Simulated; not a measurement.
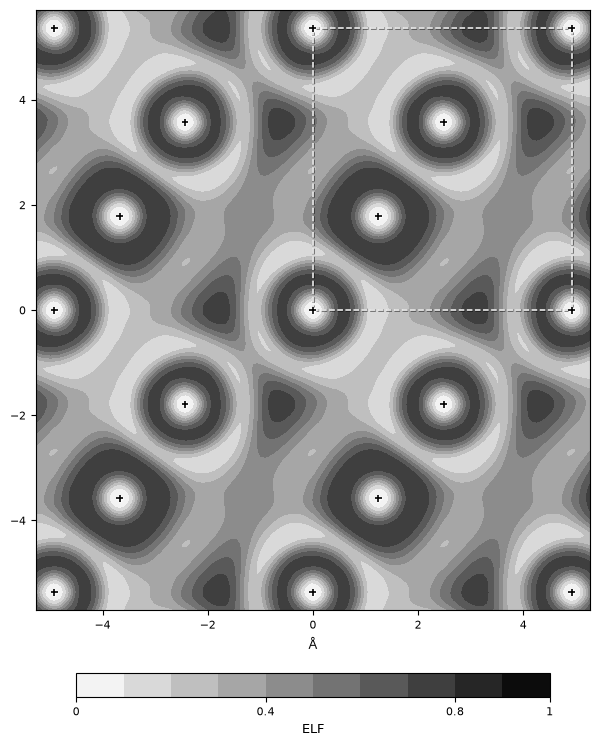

The electron localisation function on a plane through atoms (crosses mark nuclei in the plane).

The calculation used an electronic-structure code, DFT PBEsol, scalar-relativistic, plane waves, PAW.

Candidates:
A. TaN, a = 2.94 Å, b = 2.94 Å, c = 2.88 Å, α = 90.00°, β = 90.00°, γ = 120.00°. Space group P3m1; changed on purpose from its base cell (all N atoms moved +0.113 Å, as atom 2 along Cartesian [0 0 1]); not relaxed (largest force 1.6 eV/Å); computed pressure about −2 GPa in this cell.
B. Ta$_{2}$C, a = 3.10 Å, b = 4.92 Å, c = 5.36 Å, α = 90.00°, β = 90.00°, γ = 90.00°. Space group P-3m1.
C. B$_{2}$O$_{3}$, a = 8.02 Å, b = 4.82 Å, c = 4.25 Å, α = 90.00°, β = 90.00°, γ = 90.00°. Space group Cmc2₁; changed on purpose from its base cell (volume × 1.10, shape and atoms relaxed); computed pressure about −15 GPa in this cell.

Q: Which candidate gave the map?

A: Candidate B: Ta$_{2}$C on the (100) plane of the calculation cell, which holds Ta and C. Ta–C (2.18 Å): the ELF peaks at about 0.75 in the valence shell of C, 0.7 Å from its nucleus, and is about 0.25 at the midpoint. Ta–Ta (3.02 Å): the ELF is about 0.40 at the midpoint.

Wall-clock times: PBEsol single point (2 runs, 2 to 6 atoms), 14 to 17 s each on 1 to 2 threads; PBEsol fixed-volume relaxation (10 atoms), 68 s on 2 threads. They ran on various Arm Neoverse and Intel Xeon processors. The times give a sense of scale, and aren't a controlled comparison. The hosts were shared with other jobs. The program was a development build.
